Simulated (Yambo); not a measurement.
System: zincblende GaP, space group F-43m (No. 216), 2 atoms in the primitive cell; cubic a = 5.451 Å. Starting point: LDA, PseudoDojo 0.4.1 SR LDA standard, no spin polarisation, no spin-orbit coupling, 4×4×4 k mesh, 1088 eV cutoff, fixed occupations (Yambo). Many-body step: GW with frequency dependence of W plasmon pole, bands in the response 89, bands in the self-energy 89, cutoff of the response matrix 3 Ry and cutoff of exchange and Vxc 80 Ry.

In LDA the smallest gap over these k points is 1.50 eV, with direct gaps of 1.60 eV at Γ, 2.63 eV at L and 4.21 eV at X.

> What does GW give?

Over the k points that were corrected, the smallest gap goes from 1.50 eV in LDA (Γ to L) to 2.15 eV in GW (Γ to X), a change of +0.65 eV (+43 %). Counted from the valence top, the lowest empty level moves by +0.84 eV at Γ, +0.78 eV at L and +0.64 eV at X; over the 8 points that were corrected the shifts run from +0.64 to +0.84 eV: a spread of 0.20 eV on a mean of 0.74 eV, so one scissor shift describes this level only roughly. The top filled level also moves against the valence top, by −0.35 eV at W. The quasiparticle weight (renormalisation factor) lies between 0.78 and 0.82 for the top filled and first empty levels.

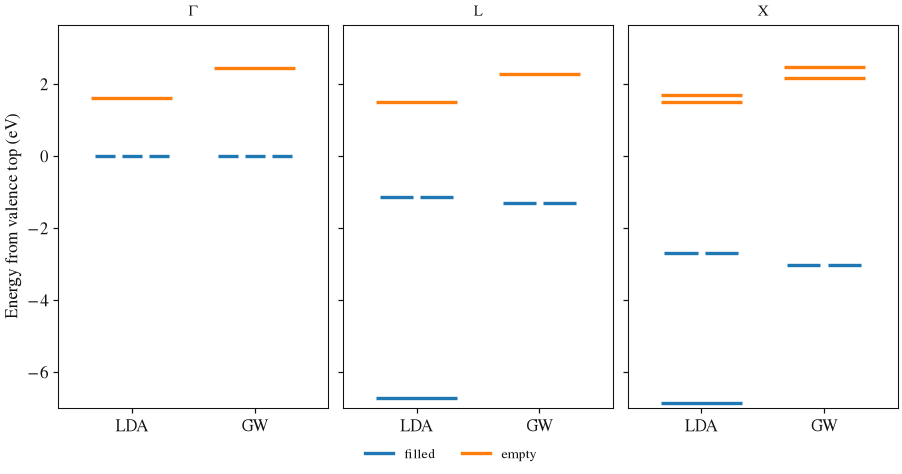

Levels at Γ, L and X in LDA and in GW, each set counted from its own valence top. Only the states that were corrected are drawn, so degenerate partners can be missing.

```
k point  LDA direct gap (eV)  GW direct gap (eV)
      Γ                 1.60                2.44
      L                 2.63                3.59
      X                 4.21                5.19
```

The k mesh is coarse (spacing up to 0.50 Å⁻¹), so the values aren't converged. The potentials hold a filled d shell without the s and p states of that shell, which can shift GW and Hartree-Fock gaps by tenths of an eV. The screening block or the number of bands is too small for a converged GW gap. Between passes the levels were reset to the linearisation about the Kohn-Sham level, since this version mixes two points of expansion; the levels printed in its table differ. Measured GaP has its conduction bottom near X; the order of its valleys hangs on the functional and the volume. Bands, cutoffs and mesh are finite, so these values aren't at the basis limit.

Time and hardware: the Yambo run behind this (2 atoms in its input) took 8.6 min of wall time on one thread of Arm Neoverse V1. The host was shared with other jobs, which can slow a run. The ground-state run before it isn't counted.
